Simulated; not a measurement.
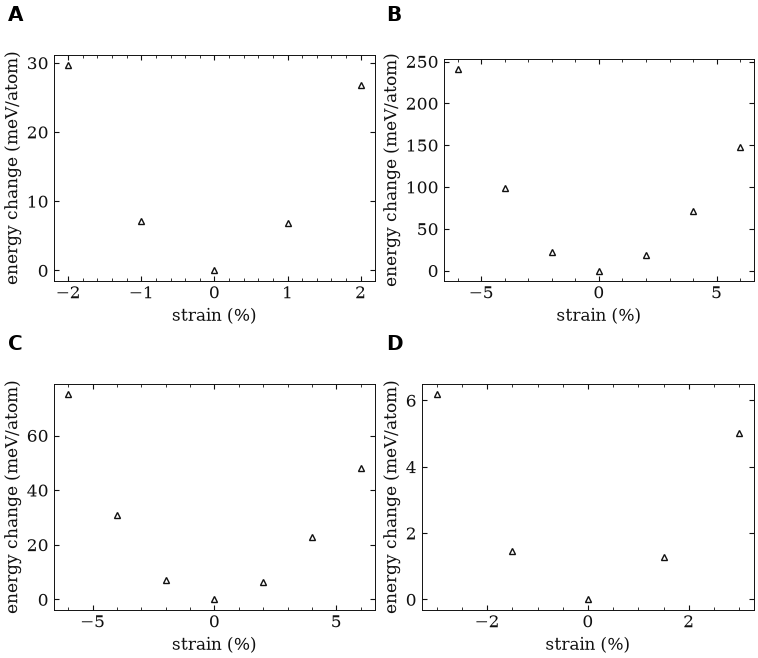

Each panel shows the energy change against strain for one of these solids: C, P6_3/mmc (No. 194), 12.9 Å³/atom, strain kind biaxial ab; Cu, P6_3/mmc (No. 194), 11.5 Å³/atom, strain kind isotropic; SiO₂, P4_32_12 (No. 96), 14.3 Å³/atom, strain kind isotropic; TiC, Fm-3m (No. 225), 10.1 Å³/atom, strain kind clamped c.

Computed with an electronic-structure code: energy, stress and cell of a relaxed crystal along a series of strains, atoms and what the cell freedom names relaxed within the symmetry; stress is positive in compression; plane waves with PAW datasets, Γ-centred k mesh; energies extrapolated to zero smearing. Level: r2SCAN, no spin polarisation.

> Match the panels to the solids.

A is C (energy change from 0.00 meV/atom to 29.63 meV/atom); B is Cu (energy change from 0 meV/atom to 241 meV/atom); C is TiC (energy change from 0.00 meV/atom to 75.03 meV/atom); D is SiO₂ (energy change from 0.00 meV/atom to 6.18 meV/atom).

For C, limits of the calculation: a crossing between the sampled k points may be missed; xc potential rough in thin density.

For Cu, limits of the calculation: given cell holds a small stress on this mesh.

Run times: 24 timed runs behind this (inputs of 2 to 12 atoms) needed 18 s to 2.2 min of wall time each (median 45 s), on 1 to 2 threads of various AMD EPYC, Arm Neoverse and Intel Xeon processors. The hosts were shared with other jobs. The program was a development build.
